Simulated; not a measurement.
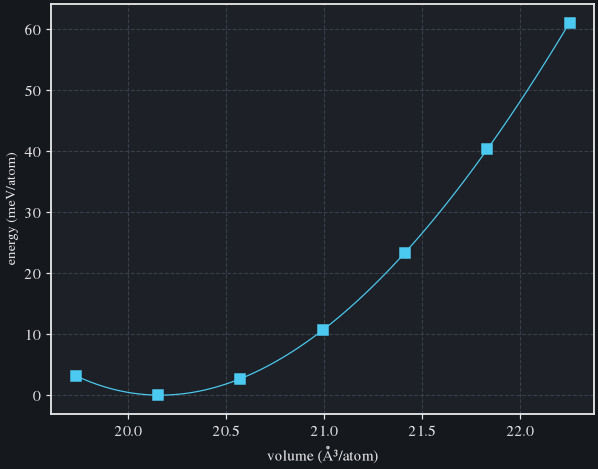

The figure shows the energy against volume for HfS₃, space group P2_1/m (No. 11).

Cell as given: a = 5.134 Å, b = 3.599 Å, c = 9.169 Å, α = 90.00°, β = 97.56°, γ = 90.00°; 8 atoms.

Computed with an electronic-structure code: plane-wave DFT, no spin polarisation; energies at scaled volumes of the given cell, shape and fractions fixed, counted from the fit's minimum, third-order Birch-Murnaghan fit. Level: LDA.

k mesh 5×7×3; occupations Fermi–Dirac; smearing width 0.05 eV; potentials built-in PAW; wave cutoff 420 eV; density cutoff 1680 eV.

Give the values behind the plot as a table.

```
volume (Å³/atom)  energy (meV/atom)
           19.73               3.18
           20.15               0.00
           20.57               2.69
           20.99              10.66
           21.41              23.36
           21.83              40.32
           22.25              61.11
```

Caveats: the atomic fractions, and in a volume scan the shape, are frozen while scaling, which makes layered, chain and framework solids too stiff.

Timing: the LDA equation of state behind this (8 atoms in its input) took 40 s of wall time on 4 threads of Arm Neoverse V1. The host was shared with other jobs. The program was a development build.
